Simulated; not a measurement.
LiMgBN₂ (space group I-4m2, No. 119). Coordinates: the input geometry of an electronic-structure calculation (not necessarily at equilibrium).

```
CELL_PARAMETERS angstrom
3.81931 0.00000 0.00000
0.00000 3.81931 0.00000
0.00000 0.00000 8.88704
ATOMIC_POSITIONS crystal
Li 0.50000 0.00000 0.25000
Mg 0.00000 0.50000 0.25000
B 0.50000 0.50000 0.00000
N 0.50000 0.50000 0.15126
N 0.00000 0.00000 0.34874
Li 0.00000 0.50000 0.75000
Mg 0.50000 0.00000 0.75000
B 0.00000 0.00000 0.50000
N 0.00000 0.00000 0.65126
N 0.50000 0.50000 0.84874
```

Bonds are taken as B–N below 1.5 Å and Mg–N below 2.4 Å; Li is left out of the net, as the electropositive filling of the structure; no other contact counts. Simplification: prune 0- and 1-connected atoms, fold 2-connected ones into links.

Derive the underlying net.

The result is a binodal (3,4)-connected, three-periodic net: N is a 3-connected node; Mg is a 4-connected node, in the ratio 2:1. B becomes part of the edges. It is a single net, without interpenetration.

```csv
node,links,point symbol,coordination sequence
N,3,8³,3 8 18 32 49
Mg,4,8⁶,4 8 20 32 48
```

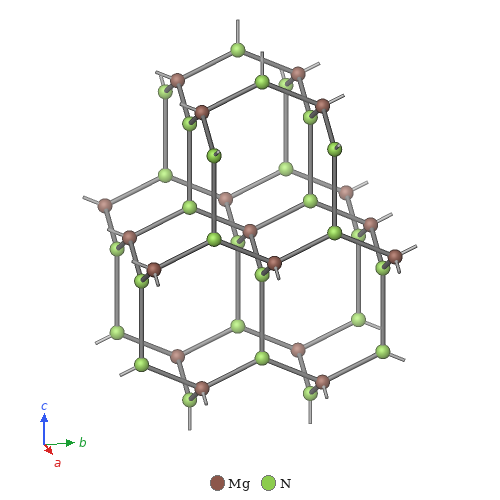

Nodes are coloured by element. Edges to nodes outside the piece are drawn as stubs.

The PBEsol single point behind this (5 atoms in its input) took 14 s (wall time) on one thread (processor not recorded). Launch command: `dft run input.yaml --threads 1 --pin off --max-ram 1228MiB --backend cpu --events-out ev --progress --plain --runs-dir out`. The program was a development build.
